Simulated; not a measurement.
**InP: a changed input and its effect**

System: InP (F-43m, 2 atoms in the cell).
Method of the first run: DFT, r2SCAN, PAW with the program's default frozen-core files, scalar-relativistic; relaxation of cell and atoms, no spin polarisation.

The structure derives from an entry of the Crystallography Open Database. Text and figures count atoms from 1; the logs count them from 0 in places.

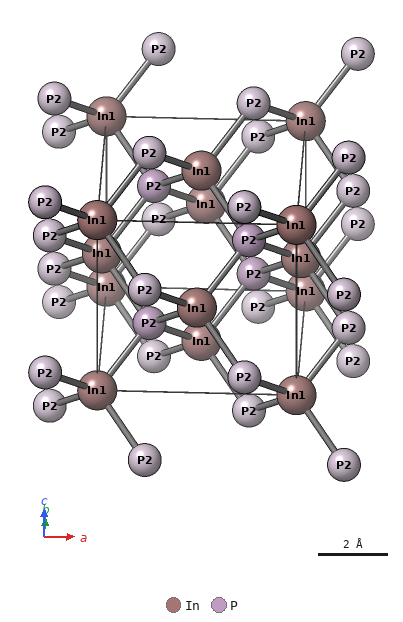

Fig. 1: The structure as given in the input (ball-and-stick view of the cell 4 times as large as that of the calculation, set on its symmetry axes, seen at an oblique angle; neighbours outside the cell are drawn fainter; atoms are numbered from 1 in the order of the input).

Input, the first run:
```yaml
crystal:
  lattice:
    - [0.0, 2.9305, 2.9305]
    - [2.9305, 0.0, 2.9305]
    - [2.9305, 2.9305, 0.0]
  atoms:
    - { symbol: In, position: [0.0, 0.0, 0.0] }
    - { symbol: P, position: [0.75, 0.75, 0.75] }
kpoints:
  mp_grid: { grid: [14, 14, 14] }
scf:
  occupations: { method: fermi_dirac, width: 0.05 }
hamiltonian:
  xc: r2scan
  pseudopotentials: { kind: paw }
relax:
  f_tol: 0.002
  max_steps: 80
  cell: {}
output:
  forces: true
  stress: true
```

Command:
```bash
dft run input.yaml --threads 1 --pin off --max-ram 2560MiB --backend cpu --events-out ev --progress --plain --runs-dir out
```

Hardware: 1 thread of Arm Neoverse V1, 24 GiB of memory available, shared host.

Output, shortened to warnings, some set-up lines, iterations and results (the first run):
```
Basis set: ecut = 500 eV, 1243 PW (Γ), exchange–correlation on 128×128×128 points (64 copies of the dense FFT grid, shifted against one another)
Symmetry: 24 space group operations
k-points: 104 of 2744 (time reversal used)
Initial density: superposition of atomic densities (neutral atoms: chi_scale 0, normalization atom), corrected by the library's trained network
[...]
SCF iter   1: F=—  HF=-6371.725848 eV  |F-HF|=—  |Δ(HF+E_count)|=         —  Δρ=6.95e-3  dr2=1.88e-2  dr2_τ=1.12e-2  ethr=1.77e-3  ⟨swp⟩=6.1  Hψ=9256  notcnv=0
SCF iter   2: F=—  HF=-6371.733415 eV  |F-HF|=—  |Δ(HF+E_count)|=   7.57e-3  Δρ=1.82e-3  dr2=2.01e-3  dr2_τ=1.19e-4  ethr=1.05e-4  ⟨swp⟩=2.4  Hψ=3604  notcnv=0
SCF iter   3: F=—  HF=-6371.733358 eV  |F-HF|=—  |Δ(HF+E_count)|=   5.73e-5  Δρ=1.10e-3  dr2=3.62e-4  dr2_τ=1.06e-5  ethr=1.12e-5  ⟨swp⟩=3.0  Hψ=2319  notcnv=0
SCF iter   4: F=—  HF=-6371.733457 eV  |F-HF|=—  |Δ(HF+E_count)|=   9.85e-5  Δρ=3.25e-4  dr2=3.22e-5  dr2_τ=6.17e-7  ethr=2.01e-6  ⟨swp⟩=2.0  Hψ=1589  notcnv=0
SCF iter   5: F=—  HF=-6371.733460 eV  |F-HF|=—  |Δ(HF+E_count)|=   3.47e-6  Δρ=4.32e-5  dr2=5.58e-7  dr2_τ=1.93e-8  ethr=1.79e-7  ⟨swp⟩=2.5  Hψ=2313  notcnv=0
[... 19 lines ...]
SCF iter   3: F=—  HF=-6371.739628 eV  |F-HF|=—  |Δ(HF+E_count)|=   4.32e-8  Δρ=4.29e-6  dr2=1.83e-9  dr2_τ=9.64e-10  ethr=5.64e-11  ⟨swp⟩=2.2  Hψ=1860  notcnv=0
SCF iter   4: F=—  HF=-6371.739628 eV  |F-HF|=—  |Δ(HF+E_count)|=   1.01e-8  Δρ=2.62e-7  dr2=4.86e-11  dr2_τ=2.01e-12  ethr=1.02e-11  ⟨swp⟩=2.5  Hψ=2394  notcnv=0
SCF iter   5: F=-6371.739628 eV  HF=-6371.739628 eV  |F-HF|=1.36e-11  |Δ(HF+E_count)|=  4.55e-12  Δρ=1.21e-7  dr2=5.53e-12  dr2_τ=1.03e-13  ethr=1.00e-12  ⟨swp⟩=7.1  Hψ=6171  …
SCF 4 converged in 5 iterations: F = -6371.739628 eV  dr2 = 5.53e-12
relax step   4: F+E_penalty+E_count = -6371.73962764 eV  Δ(F+E_penalty+E_count) = -1.193e-4 eV  max|allowed force component| = 8.095e-17 eV/Å  Δτ_max = 0.0000 Å  P = -0.011 …
basis re-selected at this cell: Δ(F+E_penalty+E_count) = -1.193e-4 eV, ΔP = +0.002 GPa vs the last step (what re-selecting the basis moved, of the pressure what is left beyond the Pulay correction that the steps carried, after the strain that the cell walked since its last selection, with what the …
SCF converged after 5 iterations
Free energy (F): -6371.739628 eV
Harris-Foulkes:  -6371.739628 eV  (|F-HF|=1.36e-11)
Internal energy: -6371.739628 eV  (E = F + TS)
E sigma→0 (E₀):  -6371.739628 eV
Entropy (-TS):   -0.000000 eV (-0.000 meV/atom)
Fermi energy:    7.093089 eV
--- Per-component energies (eV) ---
  E_band       = -66.044713
  E_kinetic    = 312.644984
  E_local      = -1413.912404  (includes V_loc(G=0)·N_el)
  E_nonlocal   = 401.507707
  E_hartree    = 558.400628
  E_xc         = -258.754924
  E_vxc        = -170.897196  (∫ρ·V_xc dr)
  E_paw        = -4761.371488  (= ΣΔE_a)
  E_vpaw       = -322.401839  (= ΣTr[D̂ρ^β])
  E_aug_tail   = 0.000008  (compensation charges beyond the density's cutoff)
  E_vtau       = 10.212865  (kinetic-family band-sum trace: ∫τ·v_τ [+ j·A + Jᵃ·Aᵃ] dr)
  E_ewald      = -1211.128842
  E_core_change = 0.874704  (= ΣΔE_core)
  E_smearing   = -0.000000  (= −TS)
  E_closure    = 0.000000  (closes the sum)
  Σ components = -6371.739628   (vs F -6371.739628, Δ=0.00e0)
--- Forces (eV/Å), atoms counted from 1 ---
  atom   1  In     0.00000000     0.00000000     0.00000000
  atom   2  P      0.00000000    -0.00000000    -0.00000000
  max |Σ_I F_I| component: 6.94e-17 eV/Å
--- Stress (GPa, compression-positive) ---
       -0.011339       0.000000      -0.000000
        0.000000      -0.011339       0.000000
       -0.000000       0.000000      -0.011339
  P = ⅓ Tr σ = -0.0113 GPa (-0.113 kbar)
--- Relaxed structure (3 steps of the walk, 3 accepted, 1 SCFs on fresh bases) ---
  F+E_penalty+E_count = -6371.73962764 eV   max|allowed force component| = 8.095e-17 eV/Å   (the final SCF, on the basis selected at the relaxed cell)
  cell:  # Å, volume = 51.5371 Å³
    - [-2.286548199761896e-33, 2.953678838965459, 2.953678838965459]
    - [2.953678838965459, 8.814993616909371e-33, 2.953678838965459]
    - [2.953678838965459, 2.953678838965459, 9.076131433595268e-33]
  atoms:
    - { symbol: In, position: [1.247314294586228e-33, -1.356847931871517e-33, -1.3595862728036492e-33] }
[...]
```

The input of the second run differs as follows (lines with − go, lines with + come):
```diff
-  mp_grid: { grid: [14, 14, 14] }
+  mp_grid: { grid: [8, 8, 8] }
-  occupations: { method: fermi_dirac, width: 0.05 }
+  occupations: { method: fixed }
```

Predict how the results change.

The free energy of the second run is 0.8 meV per atom higher, the joint effect of these numerical settings. The number of SCF iterations is the same. The irreducible k-points go from 104 to 29. On the same kind of shared host the second run took about 0.35 times as long.

Output, shortened to warnings, some set-up lines, iterations and results (the second run):
```
Basis set: ecut = 500 eV, 1243 PW (Γ), exchange–correlation on 128×128×128 points (64 copies of the dense FFT grid, shifted against one another)
Symmetry: 24 space group operations
k-points: 29 of 512 (time reversal used)
Initial density: superposition of atomic densities (neutral atoms: chi_scale 0, normalization atom), corrected by the library's trained network
[...]
SCF iter   1: F=—  HF=-6371.724168 eV  |F-HF|=—  |Δ(HF+E_count)|=         —  Δρ=6.96e-3  dr2=1.86e-2  dr2_τ=1.12e-2  ethr=1.77e-3  ⟨swp⟩=4.9  Hψ=2054  notcnv=0  defer=53
SCF iter   2: F=—  HF=-6371.731859 eV  |F-HF|=—  |Δ(HF+E_count)|=   7.69e-3  Δρ=1.83e-3  dr2=2.01e-3  dr2_τ=1.18e-4  ethr=1.03e-4  ⟨swp⟩=3.0  Hψ=981  notcnv=0  defer=53
SCF iter   3: F=—  HF=-6371.731815 eV  |F-HF|=—  |Δ(HF+E_count)|=   4.38e-5  Δρ=1.10e-3  dr2=3.62e-4  dr2_τ=1.07e-5  ethr=1.11e-5  ⟨swp⟩=3.3  Hψ=719  notcnv=0  defer=53
SCF iter   4: F=—  HF=-6371.731913 eV  |F-HF|=—  |Δ(HF+E_count)|=   9.77e-5  Δρ=3.48e-4  dr2=3.67e-5  dr2_τ=6.83e-7  ethr=2.01e-6  ⟨swp⟩=2.4  Hψ=481  notcnv=0  defer=53
SCF iter   5: F=—  HF=-6371.731918 eV  |F-HF|=—  |Δ(HF+E_count)|=   4.80e-6  Δρ=4.83e-5  dr2=6.88e-7  dr2_τ=2.12e-8  ethr=2.04e-7  ⟨swp⟩=2.4  Hψ=652  notcnv=0  defer=46
[... 19 lines ...]
SCF iter   3: F=—  HF=-6371.738031 eV  |F-HF|=—  |Δ(HF+E_count)|=   4.02e-8  Δρ=4.33e-6  dr2=1.90e-9  dr2_τ=9.41e-10  ethr=5.92e-11  ⟨swp⟩=2.4  Hψ=572  notcnv=0  defer=50
SCF iter   4: F=—  HF=-6371.738031 eV  |F-HF|=—  |Δ(HF+E_count)|=   1.07e-8  Δρ=3.14e-7  dr2=2.72e-11  dr2_τ=1.49e-12  ethr=1.06e-11  ⟨swp⟩=2.0  Hψ=644  notcnv=0  defer=50
SCF iter   5: F=-6371.738031 eV  HF=-6371.738031 eV  |F-HF|=0.00e0  |Δ(HF+E_count)|=  1.46e-11  Δρ=8.59e-8  dr2=3.53e-12  dr2_τ=2.07e-13  ethr=1.00e-12  ⟨swp⟩=7.8  Hψ=1903  …
SCF 4 converged in 5 iterations: F = -6371.738031 eV  dr2 = 3.53e-12
relax step   4: F+E_penalty+E_count = -6371.73803090 eV  Δ(F+E_penalty+E_count) = -1.148e-4 eV  max|allowed force component| = 7.170e-17 eV/Å  Δτ_max = 0.0000 Å  P = -0.011 …
basis re-selected at this cell: Δ(F+E_penalty+E_count) = -1.148e-4 eV, ΔP = +0.002 GPa vs the last step (what re-selecting the basis moved, of the pressure what is left beyond the Pulay correction that the steps carried, after the strain that the cell walked since its last selection, with what the …
SCF converged after 5 iterations
Free energy (F): -6371.738031 eV
Harris-Foulkes:  -6371.738031 eV  (|F-HF|=0.00e0)
Internal energy: -6371.738031 eV  (E = F + TS)
E sigma→0 (E₀):  -6371.738031 eV
Fermi energy:    6.521697 eV
--- Per-component energies (eV) ---
  E_band       = -66.019595
  E_kinetic    = 312.659055
  E_local      = -1413.855325  (includes V_loc(G=0)·N_el)
  E_nonlocal   = 401.509660
  E_hartree    = 558.384780
  E_xc         = -258.755644
  E_vxc        = -170.897175  (∫ρ·V_xc dr)
  E_paw        = -4761.381338  (= ΣΔE_a)
  E_vpaw       = -322.417121  (= ΣTr[D̂ρ^β])
  E_aug_tail   = 0.000008  (compensation charges beyond the density's cutoff)
  E_vtau       = 10.211736  (kinetic-family band-sum trace: ∫τ·v_τ [+ j·A + Jᵃ·Aᵃ] dr)
  E_ewald      = -1211.173931
  E_core_change = 0.874704  (= ΣΔE_core)
  E_smearing   = -0.000000  (= −TS)
  E_closure    = -0.000000  (closes the sum)
  Σ components = -6371.738031   (vs F -6371.738031, Δ=0.00e0)
--- Forces (eV/Å), atoms counted from 1 ---
  atom   1  In    -0.00000000     0.00000000     0.00000000
  atom   2  P      0.00000000    -0.00000000    -0.00000000
  max |Σ_I F_I| component: 1.06e-16 eV/Å
--- Stress (GPa, compression-positive) ---
       -0.011345      -0.000000       0.000000
       -0.000000      -0.011345       0.000000
        0.000000       0.000000      -0.011345
  P = ⅓ Tr σ = -0.0113 GPa (-0.113 kbar)
--- Relaxed structure (3 steps of the walk, 3 accepted, 1 SCFs on fresh bases) ---
  F+E_penalty+E_count = -6371.73803090 eV   max|allowed force component| = 7.170e-17 eV/Å   (the final SCF, on the basis selected at the relaxed cell)
  cell:  # Å, volume = 51.5313 Å³
    - [7.6430580493433856e-34, 2.9535688820035175, 2.9535688820035175]
    - [2.9535688820035175, 1.1515540794344033e-32, 2.9535688820035175]
    - [2.9535688820035175, 2.9535688820035175, 1.3808458209147047e-32]
  atoms:
    - { symbol: In, position: [1.7730757535556155e-33, -1.4472131826318806e-33, -1.7949824810126734e-33] }
[...]
```

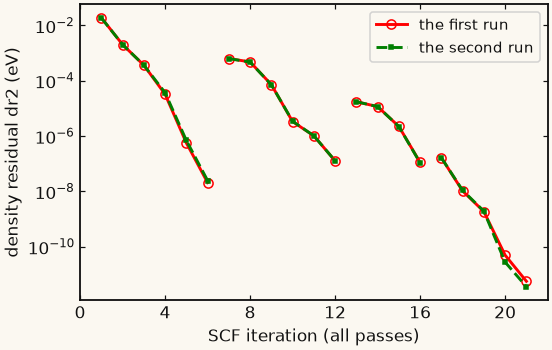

Fig. 2: Convergence of the two runs: density residual dr2 against the SCF iteration. A break in a curve parts two SCF passes. The first run takes 21 iterations in all, and the second run takes 21.

The two runs side by side:

| quantity | the first run | the second run |
| --- | --- | --- |
| outcome | converged | converged |
| free energy per atom (eV) | −3185.8698 | −3185.8690 |
| pressure (GPa) | −0.01 | −0.01 |
| largest force (eV/Å) | 0.000 | 0.000 |
| SCF iterations | 21 | 21 |
| irreducible k-points | 104 | 29 |
| wall time (shared host) | 58 s | 20 s |
